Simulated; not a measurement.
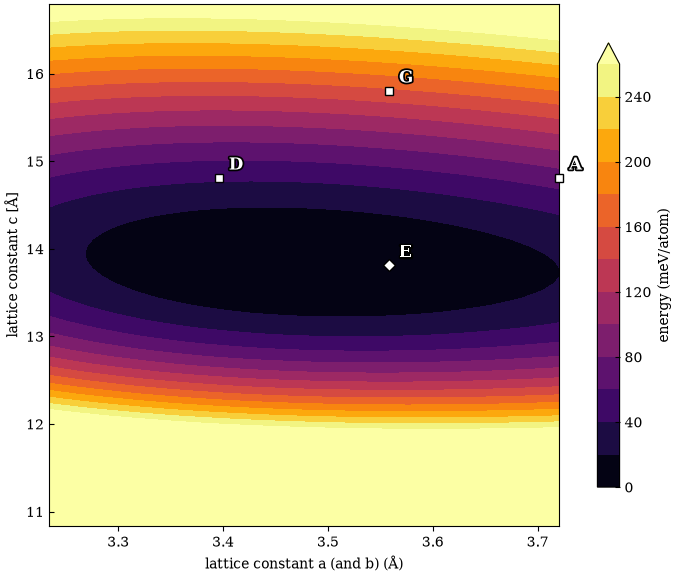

NaHF₂ (R-3m, No. 166; 4 atoms in the cell). The energy is mapped over the lattice constants a and c of the conventional cell. The first coordinate is: lattice constant a (and b); the second: lattice constant c. Nothing is relaxed (fractional coordinates fixed). The grid has 7 × 7 points. Energies: meV/atom, counted from the lowest grid point. All numbers below come from DFT PBE+D3(BJ), scalar-relativistic, plane waves, PAW. Settings: cutoff 520 eV, k-mesh 9×9×9, gaussian smearing 0.05 eV, no spin polarisation.

Drawn: filled contours, one colour for all values above the top of the scale, lettered points. Between grid points the surface is interpolated.

**Is G the lowest point of the computed grid?**

No. G lies 157 meV/atom above the lowest grid point, which is at lattice constant a (and b) = 3.477 Å, lattice constant c = 13.82 Å.

**What kind of point is each of D, G: minimum, saddle, maximum or slope?**

D: on a slope; G: on a slope. (In these two coordinates alone; a stationary point may lie a little off the grid point.)

**Rank the lettered points by energy, lowest first.**

E (2.6 meV/atom), D (43 meV/atom), A (70 meV/atom), G (157 meV/atom).

The run behind this (4 atoms in its input) took 7.8 min on one thread of Intel Xeon at 2.5 GHz (Skylake/Cascade Lake). Command: `dft run input.yaml --threads 1 --pin off --max-ram 2048MiB --backend cpu --events-out ev --progress --plain --runs-dir out`. The host was shared, so the time is rough. The program was a development build.
